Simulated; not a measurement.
A periodic structure is given below.

```cif
data_structure
_symmetry_space_group_name_H-M 'C m'
_symmetry_Int_Tables_number 8
_cell_length_a 9.6544
_cell_length_b 6.4763
_cell_length_c 6.8267
_cell_angle_alpha 90.000
_cell_angle_beta 135.000
_cell_angle_gamma 90.000
_cell_volume 301.82
loop_
_atom_site_label
_atom_site_type_symbol
_atom_site_symmetry_multiplicity
_atom_site_Wyckoff_symbol
_atom_site_fract_x
_atom_site_fract_y
_atom_site_fract_z
_atom_site_occupancy
Sn1 Sn 2 a 0.25422 0.50000 0.99054 1
Sn2 Sn 2 a 0.26761 0.00000 0.03757 1
Sn3 Sn 4 b 0.25963 0.24249 0.52508 1
O1 O 2 a 0.73879 0.00000 0.67635 1
O2 O 2 a 0.22059 0.00000 0.68312 1
O3 O 2 a 0.30997 0.50000 0.36354 1
O4 O 2 a 0.78120 0.50000 0.35286 1
O5 O 4 b 0.06701 0.25141 0.84421 1
O6 O 4 b 0.45488 0.25064 0.18911 1
H1 H 2 a 0.45623 0.50000 0.49294 1
```

Question: Describe what this structure looks like.

Answer: The formula is Sn$_{4}$HO$_{8}$. The symmetry is that of Cm (No. 8), on a base-centred monoclinic lattice. In the cell are 8 Sn, 2 H, 16 O, which makes 2 formula units. Each Sn atom is coordinated by six O in a distorted octahedral arrangement at 2.04 to 2.23 Å. The coordination shell of H holds one O at 1.01 Å. With all contacts inside bonding distance counted, the coordination numbers are O 3 to 4 (mean 3.1). The bonds build a three-dimensional framework.

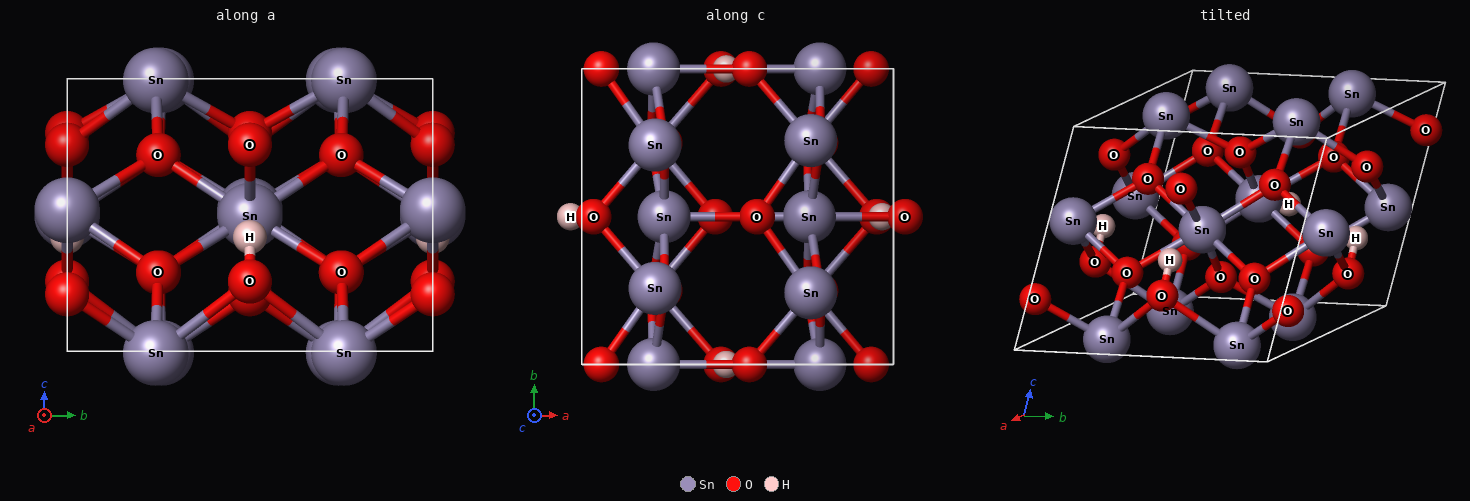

Structure drawing (ball-and-stick), viewed along the a axis, along the c axis and slightly off an axis. One conventional unit cell is outlined, and atoms on its boundary appear in each equivalent place.

The cell started as a structure listed in the Materials Project, repeated into a supercell with a point defect put in. Later steps of the study changed the cell or its atoms. The atoms were relaxed in a fixed cell with DFT PBE, scalar-relativistic, plane waves, PAW.

Time and hardware: a run of the PBE relaxation behind this (13 atoms in its input) took 21 s on 4 threads of Intel Xeon 6975P-C (Granite Rapids), with a peak memory of 0.62 GiB. The command was `dft run input.yaml --threads 4 --pin off --max-ram 8192MiB --backend cpu --events-out ev --progress --plain --runs-dir out`. The host was shared, so the time is rough. The program was a development build.
